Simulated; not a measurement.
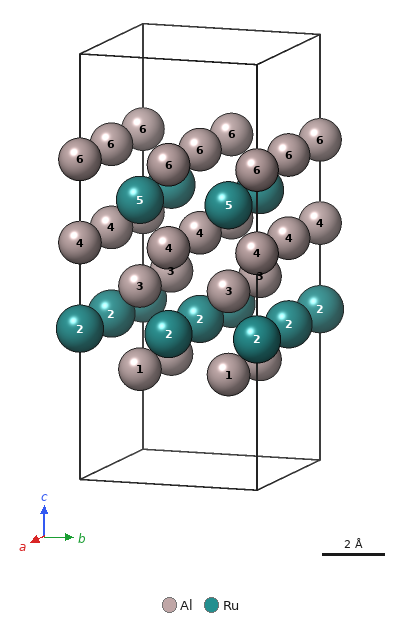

The structure (spheres-only view of the 2 × 2 repeat of the cell, with the vacuum cut short, seen slightly off an axis; atoms are numbered from 1 in the order of the input). An atom can appear more than once, as a periodic image.

# Al₂Ru: single-point calculation

Al₂Ru (slab, 6 atoms in the cell), computed with DFT PBEsol, scalar-relativistic, plane waves, PAW, no spin polarisation.

The structure derives from a Materials Project entry. It belongs to a series of runs on one base structure; here: (0 0 1) slab cut from the bulk. Figures and captions count atoms from 1; the log counts them from 0 in places.

Input file:
```yaml
crystal:
  lattice:
    - [3.0733627996, 0.0, 0.0]
    - [0.0, 3.0733627996, 0.0]
    - [0.0, 0.0, 22.1258323344]
  atoms:
    - { symbol: Al, position: [0.5, 0.5, 0.3389702989] }
    - { symbol: Ru, position: [0.0, 0.0, 0.4070268697] }
    - { symbol: Al, position: [0.5, 0.5, 0.4637639494] }
    - { symbol: Al, position: [0.0, 0.0, 0.5362360506] }
    - { symbol: Ru, position: [0.5, 0.5, 0.5929731303] }
    - { symbol: Al, position: [0.0, 0.0, 0.6610297011] }
basis:
  ecutwfc: 420
kpoints:
  mp_grid: { grid: [11, 11, 1] }
hamiltonian:
  xc: pbesol
scf:
  occupations: { method: gaussian, width: 0.1 }
output:
  forces: true
  stress: true
  eigenvalues: true
  write_density: true
  write_potential: true
  elf: true
  volumetric_format: npy
efield:
  axis: 3
  dipole_correction: true
  ramp_width: 0.04
```

Launched with:
```bash
dft run input.yaml --threads 1 --pin off --max-ram 2560MiB --backend cpu --events-out ev --progress --plain --runs-dir out
```

The program's output:
```
Engine: dft, x86_64-unknown-linux-gnu
Pseudopotentials: kind: paw
Pseudopotential: Al, paw, valence charge 3, recommended cutoff 420 eV (normal), Al.paw
Pseudopotential: Ru, paw, valence charge 16, recommended cutoff 420 eV (normal), Ru.paw
Functional definition: PBEsol
  exchange = pbesol_x
  correlation = pbesol_c
Crystal: 6 atoms, lattice volume = 208.991 Å³
Basis set: ecut = 420 eV, 4129 PW (Γ), exchange–correlation on 48×48×300 points (8 copies of the dense FFT grid, shifted against one another)
Bands: 28, of which v1, the nominal top of the filled ones, is band 22 counted from 1 (21 counted from 0)
Symmetry: 8 space group operations
k-points: 21 of 121
Non-local potential: Al, projectors of the file, l = 0: 2, l = 1: 2, l = 2: 1
Non-local potential: Ru, projectors of the file, l = 0: 3, l = 1: 2, l = 2: 2, l = 3: 1
PAW form: soft (Blöchl's): semilocal exchange-correlation on the pseudo side does not see the compensation charge
PAW frozen core: Al, regenerated for the run's functional, and the local potential with it (the file was generated under x = pbe(κ = 0.804, μ = 0.2195149727645171), c = pbe(β = 0.06672455060314922))
PAW frozen core: Ru, regenerated for the run's functional, and the local potential with it (the file was generated under x = pbe(κ = 0.804, μ = 0.2195149727645171), c = pbe(β = 0.06672455060314922))
PAW one-centre angular grid: Al, 110 points (default); XC on 64 Gauss nodes
PAW one-centre angular grid: Ru, 590 points (default); XC on 64 Gauss nodes
Initial density: superposition of atomic densities (neutral atoms: chi_scale 0, normalization atom), corrected by the library's trained network
Initial wavefunctions: pseudopotential atomic-orbital guess
Functional: x = pbesol(κ = 0.804, μ = 0.12345679012345678), c = pbesol(β = 0.046)
SCF iter   1: F=—  HF=-13732.858821 eV  |F-HF|=—  |Δ(HF+E_count)|=         —  Δρ=3.54e-3  dr2=8.29e-2  ethr=1.77e-3  p=0.000 e·Å  D=6.63e-14 V/Å  ΔV_dip=-0.00 eV  dr2_dipole=7.86e-8  V_vac-E_F(+/−)=3.88/3.88 eV  ⟨swp⟩=9.1  Hψ=3293  notcnv=0
efield: sawtooth ramp at fractional position 0.9800 (placed from the atoms, in the widest stretch of the axis that holds none; the zero of the levels goes with the place), width 0.0400; the density the first Hamiltonian is built on has a dipole p = 0.000 e·Å; the dipole correction subtracts the counter field D = 6.63e-14 V/Å, which shifts the + side's vacuum level by -0.00 eV against the − side's; the planar-averaged density in the ramp window peaks in size at 6.3e-5 e/Å³
preconditioner: auto → LDOS  [metal: Δε(μ)=0.033 eV  Ē_g=5.739 eV  σ=0.100 eV  W_gap=0.18  n_scr=26 (ndim 8)  ℏωp=13.6 eV  f_vac=0.500  D(μ)=2.73/eV (n_scr^D=10)  β→1.0]
SCF iter   2: F=—  HF=-13732.881735 eV  |F-HF|=—  |Δ(HF+E_count)|=   2.29e-2  Δρ=4.45e-3  dr2=2.84e-1  ethr=1.88e-4  p=0.000 e·Å  D=5.52e-6 V/Å  ΔV_dip=-0.00 eV  dr2_dipole=1.41e-8  V_vac-E_F(+/−)=3.62/3.62 eV  ⟨swp⟩=2.3  Hψ=1164  notcnv=0  defer=21  recentre
SCF iter   3: F=—  HF=-13732.852067 eV  |F-HF|=—  |Δ(HF+E_count)|=   2.97e-2  Δρ=1.49e-3  dr2=1.67e-2  ethr=1.88e-4  p=0.000 e·Å  D=2.72e-6 V/Å  ΔV_dip=-0.00 eV  dr2_dipole=2.80e-9  V_vac-E_F(+/−)=3.73/3.73 eV  ⟨swp⟩=2.1  Hψ=965  notcnv=0  defer=21
SCF iter   4: F=—  HF=-13732.850641 eV  |F-HF|=—  |Δ(HF+E_count)|=   1.43e-3  Δρ=3.52e-4  dr2=8.44e-4  ethr=3.80e-5  p=-0.000 e·Å  D=-1.53e-6 V/Å  ΔV_dip=0.00 eV  dr2_dipole=3.76e-10  V_vac-E_F(+/−)=3.57/3.57 eV  ⟨swp⟩=2.1  Hψ=976  notcnv=0  defer=12
SCF iter   5: F=—  HF=-13732.850628 eV  |F-HF|=—  |Δ(HF+E_count)|=   1.25e-5  Δρ=1.21e-4  dr2=1.29e-4  ethr=1.92e-6  p=-0.000 e·Å  D=-3.22e-6 V/Å  ΔV_dip=0.00 eV  dr2_dipole=9.15e-10  V_vac-E_F(+/−)=3.51/3.51 eV  ⟨swp⟩=2.3  Hψ=849  notcnv=0  defer=12
SCF iter   6: F=—  HF=-13732.850639 eV  |F-HF|=—  |Δ(HF+E_count)|=   1.10e-5  Δρ=1.03e-4  dr2=4.69e-5  ethr=2.94e-7  p=-0.000 e·Å  D=-2.20e-6 V/Å  ΔV_dip=0.00 eV  dr2_dipole=4.08e-9  V_vac-E_F(+/−)=3.48/3.48 eV  ⟨swp⟩=2.3  Hψ=956  notcnv=0  defer=12
SCF iter   7: F=—  HF=-13732.850691 eV  |F-HF|=—  |Δ(HF+E_count)|=   5.18e-5  Δρ=5.21e-5  dr2=8.64e-6  ethr=1.07e-7  p=-0.000 e·Å  D=-1.70e-6 V/Å  ΔV_dip=0.00 eV  dr2_dipole=5.49e-10  V_vac-E_F(+/−)=3.47/3.47 eV  ⟨swp⟩=2.8  Hψ=1140  notcnv=0  defer=8
SCF iter   8: F=—  HF=-13732.850691 eV  |F-HF|=—  |Δ(HF+E_count)|=   2.42e-8  Δρ=1.30e-5  dr2=1.40e-6  ethr=1.96e-8  p=-0.000 e·Å  D=-6.31e-7 V/Å  ΔV_dip=0.00 eV  dr2_dipole=2.07e-11  V_vac-E_F(+/−)=3.47/3.47 eV  ⟨swp⟩=2.1  Hψ=815  notcnv=0  defer=8
SCF iter   9: F=—  HF=-13732.850691 eV  |F-HF|=—  |Δ(HF+E_count)|=   6.91e-8  Δρ=4.87e-6  dr2=3.02e-7  ethr=3.18e-9  p=-0.000 e·Å  D=-2.66e-7 V/Å  ΔV_dip=0.00 eV  dr2_dipole=2.83e-12  V_vac-E_F(+/−)=3.47/3.47 eV  ⟨swp⟩=2.1  Hψ=715  notcnv=0  defer=8
SCF iter  10: F=-13732.850691 eV  HF=-13732.850691 eV  |F-HF|=3.12e-9  |Δ(HF+E_count)|=   2.24e-9  Δρ=1.10e-6  dr2=3.92e-9  ethr=2.27e-10  p=-0.000 e·Å  D=-1.03e-7 V/Å  ΔV_dip=0.00 eV  dr2_dipole=2.80e-13  V_vac-E_F(+/−)=3.47/3.47 eV  ⟨swp⟩=17.1  Hψ=5088  notcnv=0
SCF 1 converged in 10 iterations: F = -13732.850691 eV  dr2 = 3.92e-9
  greatest PAW one-centre occupation: 0.999 electrons in one spin orbital (limit 2), on the Ru atom at site 4 (counted from 0), in its partial waves of l = 0
```

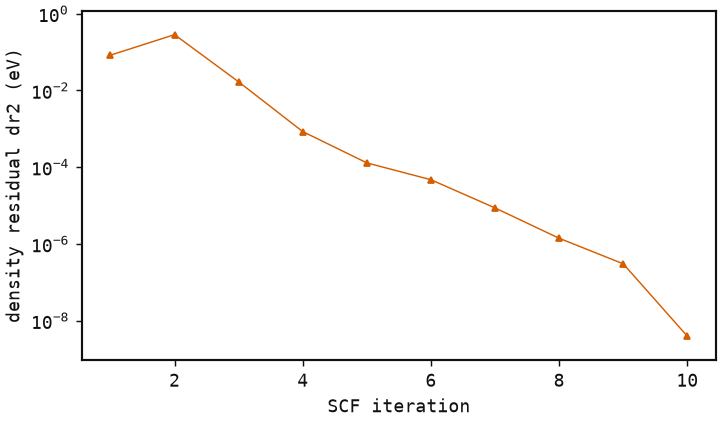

Convergence of the self-consistent field: density residual dr2 against the SCF iteration. The residual comes down, with one marked jump up, by a factor of about 3, at step 2.

```
WARN: The output density's exchange-correlation potential varies sharply where the density is thin. Do not read a vacuum level from v_tot or v_xc, or from such a field of the output density. On a cell that repeats whose density bears no net charge and no dipole along the vacuum's axis use v_es (v_loc + v_h of the components); under efield.dipole_correction with no amplitude use v_es + v_field, which holds any external_charges[].barrier, or the levels of the report's work_function block, which leave it out; under a non-zero efield.amplitude the vacuum is tilted and has no level; on a cell that repeats and bears such a dipole with no correction it is tilted too, and efield.dipole_correction with no amplitude gives each side of its ramp a level where efield: is served; in a cell that repeats whose density bears a net charge (total_charge, or a fill off its count) it is curved and has none; of a slab under crystal.periodic whose density bears no net charge use v_es, which has a level on each side, short of where the two are joined; of another it falls or rises all the way out and has none; of a slab beside external_charges read slab_vacuum_level instead, which it has where they leave it neutral. The grid or the basis barely resolves most such structure, and the values can differ between equally converged runs; as a rule a tighter scf.convergence.dr2_threshold does not remove it. Where the density itself ripples (under the LDA too) a higher basis.ecutwfc lessens it. The files hold the spikes' plane waves up to the density's cutoff. Files: v_tot_of_output_density and the like, and their columns of v_z.tsv (output.write_potential); v_xc_of_output_density and the like, and their columns of v_comp_z.tsv (output.write_potential_components). Measured: with its Gaussian average of σ = 0.25 Å subtracted twice, the exchange-correlation potential is over 0.1 eV at 1672 of the grid points where the equally averaged density (valence and model cores) is under 1e-3 e/Å³, and 1.00 eV at the most among them, at an averaged density of 1.9e-7 e/Å³. The input density's (outcome.potential() and, of a run that writes arrays, v_tot and v_xc) is over 0.1 eV, so measured, at 328 points of its own thin density, 0.303 eV at the most. See output.write_potential in the manual, Limitations
SCF converged after 10 iterations
Free energy (F): -13732.850691 eV
Harris-Foulkes:  -13732.850691 eV  (|F-HF|=3.12e-9)
Internal energy: -13732.833685 eV  (E = F + TS)
E sigma→0 (E₀):  -13732.842188 eV
Entropy (-TS):   -0.017006 eV (-2.834 meV/atom)
Fermi energy:    3.609215 eV
Dipole field:    D = 0.000001 V/Å  (p = 0.000001 e·Å, saw-weighted, corrected)
Work function:   Φ+ = 3.4689 eV   Φ− = 3.4689 eV
Levels:          The Fermi level and band energies are counted from a zero that moves with the ramp; work functions are not
--- Per-component energies (eV) ---
  E_band       = -748.609574
  E_kinetic    = 1128.778053
  E_local      = -32750.572916  (includes V_loc(G=0)·N_el)
  E_nonlocal   = 733.248459
  E_hartree    = 15598.954951
  E_xc         = -537.931242
  E_vxc        = -595.765124  (∫ρ·V_xc dr)
  E_paw        = -8619.882851  (= ΣΔE_a)
  E_vpaw       = -462.214883  (= ΣTr[D̂ρ^β])
  E_aug_tail   = -0.000387  (compensation charges beyond the density's cutoff)
  E_efield     = 0.000000  (sawtooth field / dipole correction)
  E_vefield    = 0.000000  (∫n·V_field dr)
  E_ewald      = 10713.989099
  E_core_change = 0.583148  (= ΣΔE_core)
  E_smearing   = -0.017006  (= −TS)
  E_closure    = -0.000000  (closes the sum)
  Σ components = -13732.850691   (vs F -13732.850691, Δ=0.00e0)
--- Forces (eV/Å), atoms counted from 1 ---
  atom   1  Al    -0.00000000     0.00000000     0.79074491
  atom   2  Ru     0.00000000     0.00000000    -0.93030250
  atom   3  Al     0.00000000     0.00000000     0.23404778
  atom   4  Al    -0.00000000     0.00000000    -0.23404754
  atom   5  Ru     0.00000000     0.00000000     0.93030224
  atom   6  Al    -0.00000000     0.00000000    -0.79074479
  max |Σ_I F_I| component: 9.63e-8 eV/Å
--- Stress (GPa, compression-positive) ---
       -1.882442       0.000000      -0.000000
        0.000000      -1.882442       0.000000
       -0.000000       0.000000      -1.673354
  P = ⅓ Tr σ = -1.8127 GPa (-18.127 kbar)
--- Band table (eV; the first three rows and the last of 21) ---
  k-point 0: bands = ["-68.8924", "-68.8924", "-38.9384", "-38.9384", "-38.9383", "-38.9383", "-38.8886", "-38.8869", "-7.0778", "-5.5172", "-4.1025", "-1.9670", "-1.3501", "-0.5133", "-0.4171", "1.2479", "1.7231", "1.7231", "1.9814", "1.9814", "2.7266", "2.7424", "3.4940", "3.7609", "6.7040", "7.2221", "7.6974", "7.7440"]
  k-point 1: bands = ["-68.8916", "-68.8915", "-38.9511", "-38.9511", "-38.9373", "-38.9372", "-38.8872", "-38.8856", "-6.9404", "-5.3676", "-4.0028", "-1.8865", "-1.2370", "-0.4712", "-0.3565", "1.0815", "1.6747", "1.7533", "1.8289", "2.0034", "2.5496", "2.5604", "3.5928", "3.9527", "6.7914", "6.8109", "7.3441", "7.7769"]
  k-point 2: bands = ["-68.8892", "-68.8892", "-38.9852", "-38.9852", "-38.9344", "-38.9343", "-38.8835", "-38.8821", "-6.5359", "-4.9308", "-3.7145", "-1.6897", "-0.9233", "-0.4257", "-0.2082", "0.7301", "1.5051", "1.5584", "1.8307", "2.0606", "2.1305", "2.1403", "3.7799", "4.2900", "5.5201", "6.8021", "7.1237", "7.5760"]
  k-point 20: bands = ["-68.8711", "-68.8711", "-39.0758", "-39.0757", "-39.0756", "-39.0754", "-38.8563", "-38.8563", "-2.9849", "-2.9347", "-1.5126", "-1.2962", "-0.3500", "-0.2299", "0.4865", "0.7808", "1.2288", "1.4693", "2.3413", "2.4266", "3.8358", "3.9855", "4.0163", "4.1859", "4.7721", "5.0170", "6.2041", "6.4244"]
```

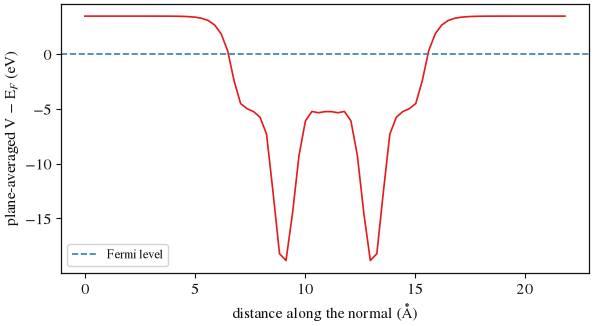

Plane average of the electrostatic potential energy of an electron across the cell, from the Fermi level. The vacuum level lies 3.47 eV above the Fermi level.

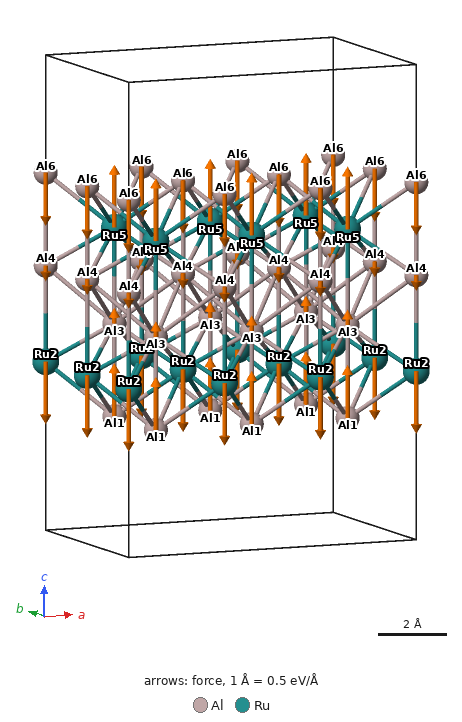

Forces on the atoms as orange arrows (ball-and-stick view of the 3 × 2 repeat of the cell, with the vacuum cut short, seen slightly off an axis; atoms are numbered from 1 in the order of the input). The largest act on Ru2, Ru5 (0.93 eV/Å); Al1, Al6 (0.79 eV/Å). The geometry is not a stationary point of this energy.

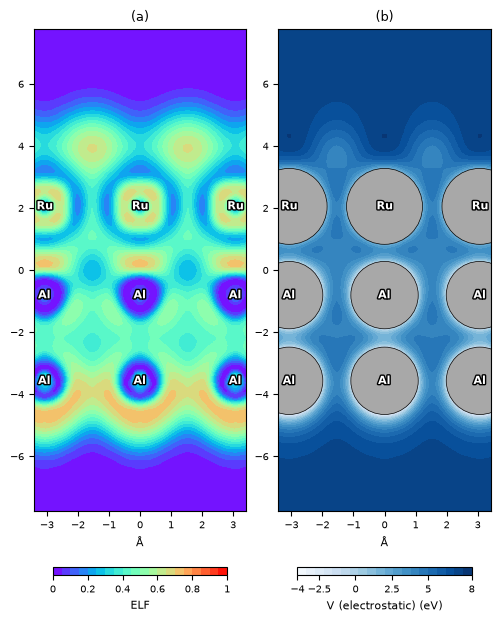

(a) ELF; (b) electrostatic potential energy of an electron on the (100) plane of the calculation cell, a cut from vacuum to vacuum. Grey discs, where drawn, cover atomic cores. The section cuts through Al and Ru sites. Al–Al (2.76 Å): the ELF is about 0.45 at the midpoint; no shared electron pair. Al–Ru (2.86 Å): the ELF is about 0.50 at the midpoint (no localised pair between them). The strong features right at Ru lie inside the PAW spheres (semicore, d or f shells) and say nothing about bonding. Core electrons are frozen (PAW), so the fields are smoothed inside the atomic spheres.

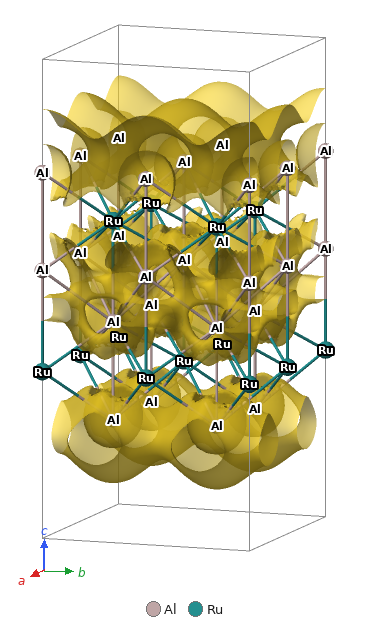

Isosurface of the ELF at 0.5 (yellow), seen slightly off an axis. Only the valence region is drawn (cores and ρ < 0.01 e/Å³ removed). Sticks mark near contacts. The ELF exceeds this value in sheets that run through the cell in two directions, counted in one cell of 6 atoms. Profiles from the grid: Al–Ru (2.51 Å): the ELF is about 0.40 at the midpoint; no localised pair between them. Al–Al (2.70 Å): the ELF is about 0.55 at the midpoint; no shared electron pair.

Key numbers:

```csv
quantity,value
outcome,converged
electrons treated,44
free energy,−13732.8507 eV
"work function, top face",3.47 eV
"work function, bottom face",3.47 eV
Fermi energy,3.609 eV
gap on the k-point mesh,none (metallic)
work function (upper face),3.47 eV
largest force (length of the vector),0.930 eV/Å
hardware,"1 thread of Intel Xeon @ 2.50GHz (Skylake/Cascade Lake), 189 GiB of memory available, shared host"
wall time,28 s
peak memory,0.45 GiB
```

Remarks:

The program warns: the exchange-correlation potential is rough where the density is thin.
